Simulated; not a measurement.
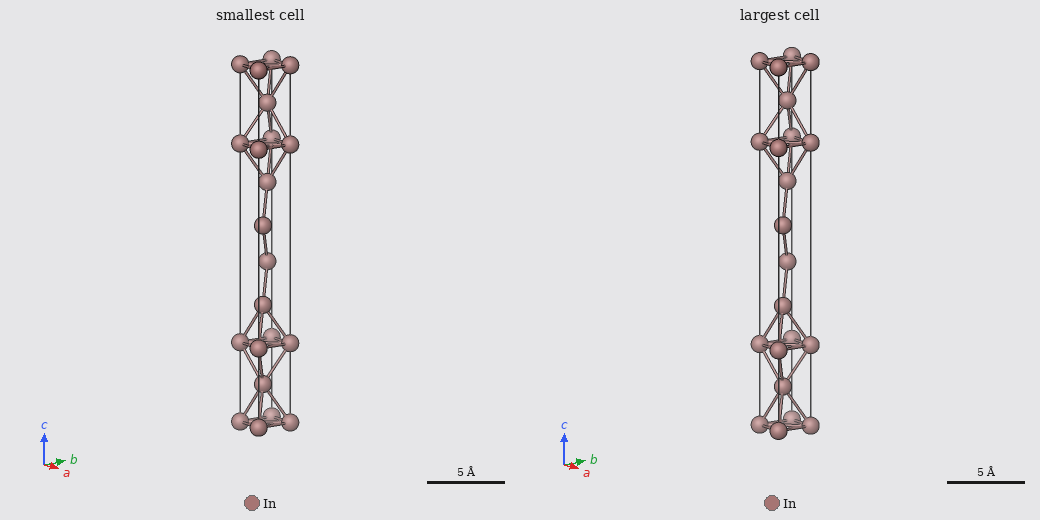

In, α-samarium (9R) type, space group R-3m (No. 166), relaxed (cell and atoms, zero pressure) with four choices of dispersion term on top of PBEsol; the smallest and the largest of the relaxed conventional cells are drawn to one scale (sticks follow a distance rule). The start was a structure listed in the Materials Project. This isn't the form of In at room conditions, which is tetragonal.

Alike in all runs: unnamed code; functional PBEsol; potentials built-in PAW; cutoff 420 eV; k mesh 9 × 9 × 9 on the run's cell of 3 atoms; occupations fermi-dirac, width 0.05 eV; no spin polarisation; no spin-orbit coupling. All runs are metallic.

```tsv
level	volume (Å³/atom)	a (Å)	c (Å)
D3(BJ)-ATM	?	?	?
none	25.70	3.348	23.829
D4	24.94	3.314	23.597
D3(BJ)	24.36	3.288	23.415
```

Q: Fill in the row of D3(BJ)-ATM.

A: Volume 24.48 Å³/atom; a 3.294 Å; c 23.435 Å. That is between D3(BJ) and D4 in volume.

Q: Order the levels by the relaxed volume, smallest first.

A: D3(BJ) (24.36 Å³/atom), D3(BJ)-ATM (24.48 Å³/atom), D4 (24.94 Å³/atom), none (25.70 Å³/atom). Rows within a few tenths of a per cent can't be told apart.

Caveat: the plane-wave basis is chosen anew once the cell has moved, so the energies of steps on either side of that aren't comparable; pairwise dispersion terms can overbind metals strongly.

Time and hardware: 4 timed runs behind this (inputs of 3 atoms) took 20 to 31 s of wall time each, on 2 threads of Arm Neoverse V2. Of these: PBEsol+D3(BJ) cell relaxation, 20 s; PBEsol+D4 cell relaxation, 24 s; PBEsol cell relaxation, 31 s. Each time covers all that its run computed. The hosts were shared, so the times are rough. The program was a development build.
